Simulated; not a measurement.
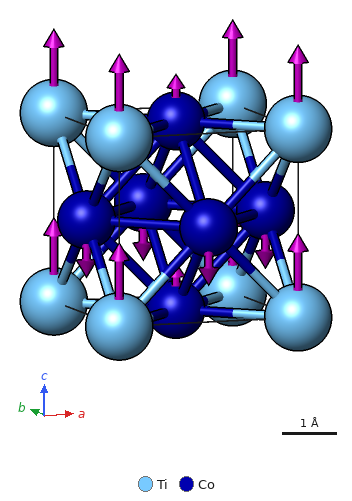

Lattice vibrations of crystalline TiCo$_{3}$, space group Pm-3m (No. 221), at the zone centre. The optical levels lie at 205 (×3), 228 (×3), 293 (×3) cm⁻¹. One mode is drawn. The purple arrows are the displacements of the atoms (eigenvector over the root of the mass), of arbitrary overall length and sign. A ball-and-stick model of the cell of the calculation, seen slightly off an axis.

Method: DFT PBEsol, scalar-relativistic, plane waves, PAW. Set-up: plane-wave cutoff 420 eV; k-point mesh 12 × 12 × 12; occupations gaussian; smearing width 0.2 eV; collinear spin.

The frequencies depend somewhat on the k-mesh and the smearing.

> To which level does it belong?

The level at 293 cm⁻¹. This is the T₁u mode (triply degenerate; one member of the set is drawn), the highest optical level, infrared-active by symmetry. All motion is along c; the kinetic energy is shared as Co 53 %, Ti 47 %. In this calculation the crystal has no gap, so free carriers would screen its infrared response.

Time and hardware: a run of the PBEsol phonon calculation behind this took 2.4 min on 2 threads of Intel Xeon 6975P-C (Granite Rapids), with a peak memory of 3.3 GiB. The host was shared, so the time is rough. The program was a development build.
